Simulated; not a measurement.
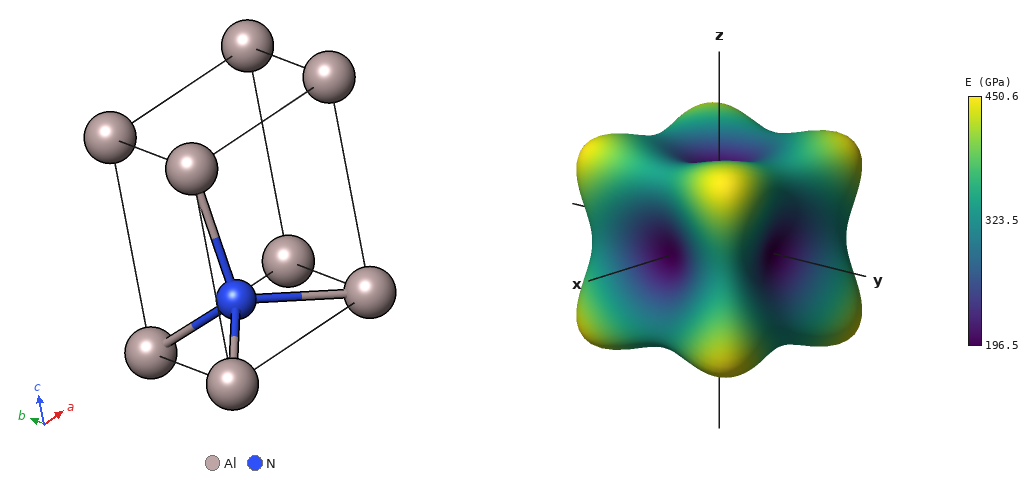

Calculation: plane-wave DFT, no spin polarisation; elastic constants in Voigt order on the axes of the given cell. Level: r2SCAN.

- k mesh: 9×9×9
- occupations: fixed
- potentials: built-in PAW
- wave cutoff: 500 eV
- density cutoff: 2000 eV
- program settings: xc grid level 4, xc grid task forces

Structure:
```yaml
crystal:
  lattice:
    - [0.00000, 2.18399, 2.18399]
    - [2.18399, 0.00000, 2.18399]
    - [2.18399, 2.18399, 0.00000]
  atoms:
    - { symbol: Al, position: [0.00000, 0.00000, 0.00000] }
    - { symbol: N, position: [0.25000, 0.25000, 0.25000] }
```

Caption: Young's modulus as a surface whose radius and colour give its value in each direction for AlN, space group F-43m (No. 216). The cell is drawn beside the plot.

Over all directions E runs from 197 to 451 GPa, a ratio of 2.3. E is 197 GPa along x, y and z alike, and 451 GPa along the body diagonal x + y + z. The Hill averages are K = 211 GPa and G = 132 GPa; K/G = 1.60.

Run time: the r2SCAN elastic-constant run behind this (2 atoms in its input) needed 65 s (wall time) on 2 threads of Intel Xeon at 2.5 GHz (Skylake/Cascade Lake), with a peak memory of 0.41 GiB. The host was shared, so the time is rough. The program was a development build.
